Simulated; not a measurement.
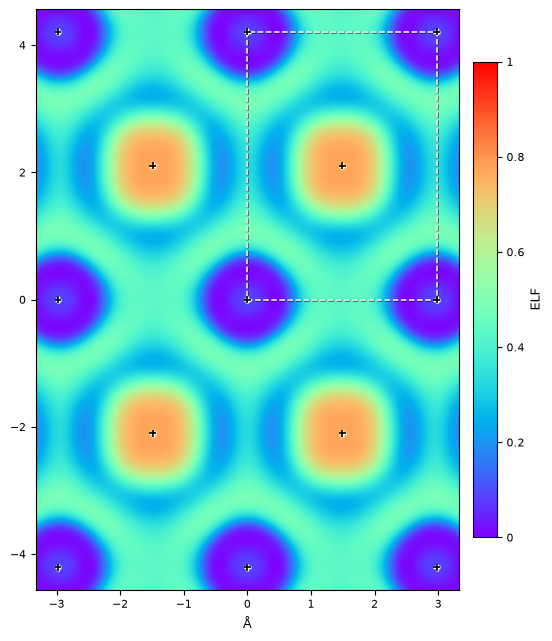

The electron localisation function on a plane through atoms (crosses mark nuclei in the plane).

All numbers below come from DFT r2SCAN, scalar-relativistic, plane waves, PAW.

Candidates:
A. YCl, a = 5.55 Å, b = 5.55 Å, c = 5.55 Å, α = 90.00°, β = 90.00°, γ = 90.00°. Space group Fm-3m.
B. AlRh, a = 2.98 Å, b = 2.98 Å, c = 2.98 Å, α = 90.00°, β = 90.00°, γ = 90.00°. Space group Pm-3m; computed without spin polarisation.

Question: Which system is this?

Answer: Candidate B: AlRh on the (101) plane of the conventional cell, which holds Al and Rh. Al–Rh (2.58 Å): the ELF is about 0.35 at the midpoint.

Cost: of two timed runs behind this (r2SCAN cell relaxation; inputs of 2 atoms), the shorter needed 17 s of wall time and the longer 31 s, on one thread of Arm Neoverse V2. The hosts were shared, and the program was a development build.
